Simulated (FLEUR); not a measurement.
# Ge: 5 runs along one coordinate

System: Ge (Fmmm, 4 atoms in the cell).
Method: Kohn-Sham DFT of a periodic cell, LDA, all-electron, no spin polarisation (FLEUR MaX-R8.1 (later development tree)).

The 5 runs differ only in the geometry, by an even scaling of the cell at fixed fractional positions. The structure derives from a Materials Project entry.

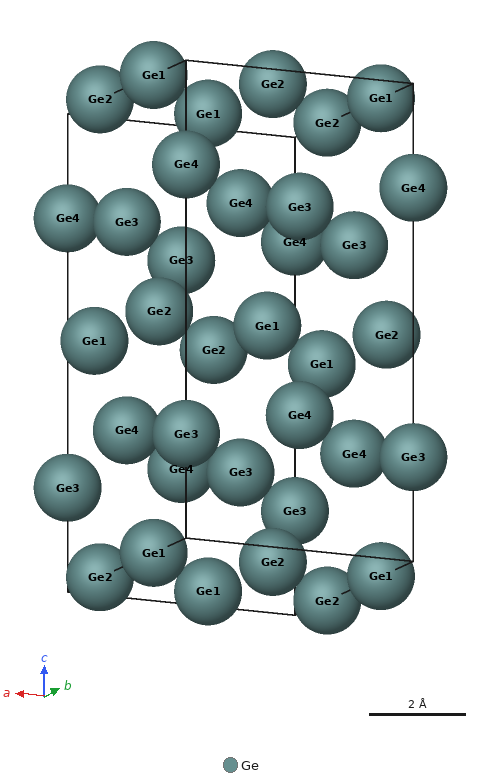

Figure 1. The structure of run 3 (spheres-only view of the cell 4 times as large as that of the calculation, set on its symmetry axes, seen at an oblique angle; atoms are numbered from 1 in the order of the input). An atom can appear more than once, as a periodic image.

**Input of run 3**
```
<?xml version="1.0" encoding="UTF-8" standalone="no"?>
<fleurInput fleurInputVersion="0.39">
   <comment>
      Ge                                                                                                  
   </comment>
   <calculationSetup>
      <cutoffs Kmax="4.41" Gmax="13.7" GmaxXC="13.7" numbands="0"/>
      <scfLoop itmax="60" minDistance="0.00001" maxIterBroyd="15" imix="Anderson" alpha="0.05" precondParam="0.0" spinf="2.0" sdNocoIR="T"/>
      <coreElectrons ctail="T" frcor="F" kcrel="0" coretail_lmax="0"/>
      <xcFunctional name="vwn" relativisticCorrections="F"/>
      <magnetism jspins="1"/>
      <soc l_soc="F" theta="0.0" phi="0.0" spav="F"/>
      <expertModes spex="0" secvar="F"/>
      <geometryOptimization l_f="F" forcealpha="1.0" forcemix="BFGS" epsdisp="0.00001" epsforce="0.00001"/>
      <ldaU l_linMix="F" mixParam="0.05" spinf="1.0"/>
   </calculationSetup>
   <cell>
      <bzIntegration valenceElectrons="88.0" mode="hist" fermiSmearingEnergy="0.00183747">
         <kPointListSelection listName="default-1"/>
         <!-- k-points included here -->
         <xi:include xmlns:xi="http://www.w3.org/2001/XInclude" href="kpts.xml"> </xi:include>
      </bzIntegration>
      <!-- symmetry operations included here -->
      <xi:include xmlns:xi="http://www.w3.org/2001/XInclude" href="sym.xml"> </xi:include>
      <bulkLattice scale="1.0000000000">
         <bravaisMatrix>
            <row-1>    0.0000000000000000     5.4532582668032044     9.6672057952018591</row-1>
            <row-2>    4.9709189015819257     0.0000000000000000     9.6672057952018591</row-2>
            <row-3>    4.9709189015819257     5.4532582668032044     0.0000000000000000</row-3>
         </bravaisMatrix>
      </bulkLattice>
   </cell>
   <atomSpecies>
      <species name="Germanium (Ge)" element="Ge" atomicNumber="32">
         <mtSphere radius="2.22" gridPoints="757" logIncrement="0.016"/>
         <atomicCutoffs lmax="9" lnonsphr="9"/>
         <electronConfig flipSpins="F">
            <coreConfig>(1s1/2) (2s1/2) (2p1/2) (2p3/2)</coreConfig>
            <valenceConfig>(3s1/2) (3p1/2) (3p3/2) (4s1/2) (3d3/2) (3d5/2) (4p1/2) (4p3/2)</valenceConfig>
            <stateOccupation state="(4p1/2)" spinUp="0.333333" spinDown="0.333333"/>
            <stateOccupation state="(4p3/2)" spinUp="0.666667" spinDown="0.666667"/>
         </electronConfig>
         <energyParameters s="4" p="4" d="3" f="4"/>
         <lo type="SCLO" l="0" n="3" eDeriv="0"/>
         <lo type="SCLO" l="1" n="3" eDeriv="0"/>
         <lo type="SCLO" l="1" n="3" eDeriv="1"/>
         <lo type="HELO" l="2" n="4" eDeriv="0"/>
         <lo type="HELO" l="2" n="4" eDeriv="1"/>
         <lo type="SCLO" l="3" n="4" eDeriv="2"/>
      </species>
   </atomSpecies>
   <atomGroups>
      <atomGroup species="Germanium (Ge)">
         <relPos label="                   1">-.2735100000 .2735100000 -.2735100000</relPos>
         <relPos label="                   2">.2735100000 -.2735100000 .2735100000</relPos>
         <force calculate="T" relaxXYZ="TTT"/>
      </atomGroup>
      <atomGroup species="Germanium (Ge)">
         <relPos label="                   3">.2181330000 .2181330000 -.2181330000</relPos>
         <relPos label="                   4">-.2181330000 -.2181330000 .2181330000</relPos>
         <force calculate="T" relaxXYZ="TTT"/>
      </atomGroup>
   </atomGroups>
   <output dos="F" band="F" slice="F">
      <checks vchk="F" cdinf="F"/>
      <bandDOS minEnergy="-.5*Htr" maxEnergy="0.5*Htr" sigma="0.015" storeEVData="T"/>
      <vacuumDOS vacdos="F" integ="F" star="F" nstars="0" locx1="0.0" locy1="0.0" locx2="0.0" locy2="0.0" nstm="0" tworkf="0.0"/>
      <unfoldingBand unfoldBand="F" supercellX="1" supercellY="1" supercellZ="1"/>
      <plotting iplot="0" polar="F">
         <plot TwoD="T" vec1="  1.0  0.0  0.0" vec2="  0.0  1.0  0.0" vec3="  0.0  0.0  1.0" zero="  0.0  0.0  0.0" file="plot"/>
      </plotting>
      <chargeDensitySlicing numkpt="0" minEigenval="0.0" maxEigenval="0.0" nnne="0" pallst="F"/>
      <specialOutput eonly="F"/>
      <moessbauerParams electricFieldGradient="T" isomerShift="T" coreHyperfine="T" valenceHyperfine="T"/>
      <magneticCircularDichroism mcd="F" energyLo="-10.0" energyUp="0.0"/>
   </output>
  <!-- We include the file relax.xml here to enable relaxations (see documentation) -->
  <xi:include xmlns:xi="http://www.w3.org/2001/XInclude" href="relax.xml"> <xi:fallback/> </xi:include>
</fleurInput>
```

Command:
```bash
inpgen -f crystal.txt -profile fastHighL; fleur_MPI
```

Run 4 has the same physical settings and fractional positions; its lattice vectors (Å) are:
```
   0.000000    2.923715    5.182984
   2.665113    0.000000    5.182984
   2.665113    2.923715    0.000000
```

**Results, with one run withheld**

```tsv
run	volume per atom (Å³)	free energy per atom, from the lowest run given (meV)
1	18.251	0.00
2	18.640	4.54
3	19.416	23.68
4	20.193	?
5	20.581	72.65
```

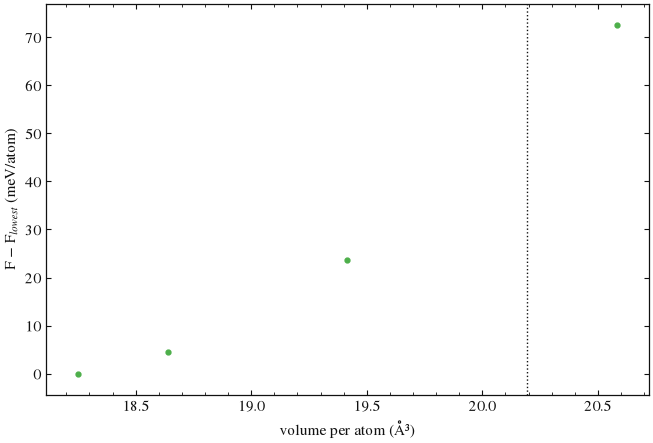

Figure 2. Free energy per atom of the runs given; the dotted line marks run 4.

Fit the runs given and predict run 4.

A quadratic polynomial in V^(−2/3) (the Birch–Murnaghan form), fitted to the 4 runs given, misses them by at most 0.02 meV per atom. With x = V^(−2/3) − 0.13952 Å⁻², it reads F = 16.806 − 5778 x + 4.7052e+05 x² (meV per atom). At run 4 it gives 54.00 meV per atom, and the run itself gives 54.03. The fit has no minimum inside this range.

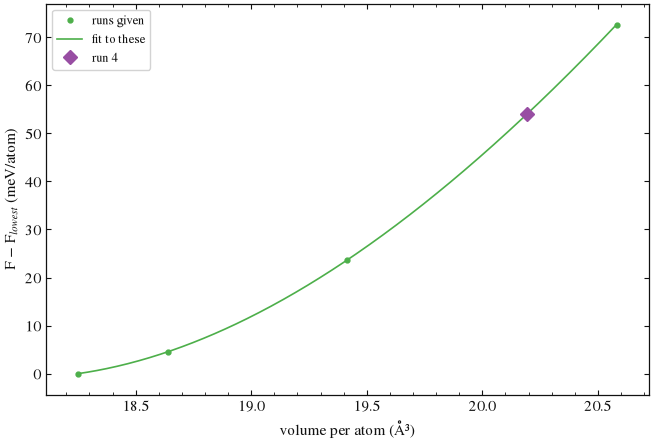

Figure 3. The fit and the withheld run.

**Output (run 4)**
```
Welcome to FLEUR        (www.flapw.de)
      MaX-Release 8.1          (www.max-centre.eu)

 ========== k-point set info ==========
 Selected k-point list: default-1
 k-point list type: mesh
 7 x 7 x 7
 Number of k points: 64

 ------------Calculation Setup---------------------------
 Number of MPI-tasks      :            1
 Number of PE/node        :            1
 Number of OMP-threads    :            1
 Most efficient MPI parallelization for:
           1           2           4           8          16          32          64
 Additional eigenvalue parallelization possible
 Number of basis functions:          970
 Approximate size of matrices (H+S) per k-point:         0.014 GB
 --------------------------------------------------------

 Iteration:     1   Distance:       4.34336423 me/bohr^3

 Iteration:     2   Distance:       3.99831204 me/bohr^3

 Iteration:     3   Distance:       1.83716333 me/bohr^3

 Iteration:     4   Distance:       0.54775235 me/bohr^3

 Iteration:     5   Distance:       0.28686309 me/bohr^3

 Iteration:     6   Distance:       0.10401755 me/bohr^3

 Iteration:     7   Distance:       0.02032729 me/bohr^3

 Iteration:     8   Distance:       0.02306026 me/bohr^3

 Iteration:     9   Distance:       0.00640236 me/bohr^3

 Iteration:    10   Distance:       0.00220006 me/bohr^3

 Iteration:    11   Distance:       0.00118721 me/bohr^3

 Iteration:    12   Distance:       0.00031340 me/bohr^3

 Iteration:    13   Distance:       0.00016647 me/bohr^3

 Iteration:    14   Distance:       0.00008377 me/bohr^3

 Iteration:    15   Distance:       0.00000782 me/bohr^3

 ********************************************************************
 Run finished successfully
 Stop message:
   all done
 ********************************************************************
```

Time and hardware: 5 timed runs behind this (LDA equation of state; inputs of 4 atoms) took 5.7 to 7.2 min of wall time each (median 6.4 min), on one thread of Arm Neoverse V2. The hosts were shared with other jobs, which can slow a run.
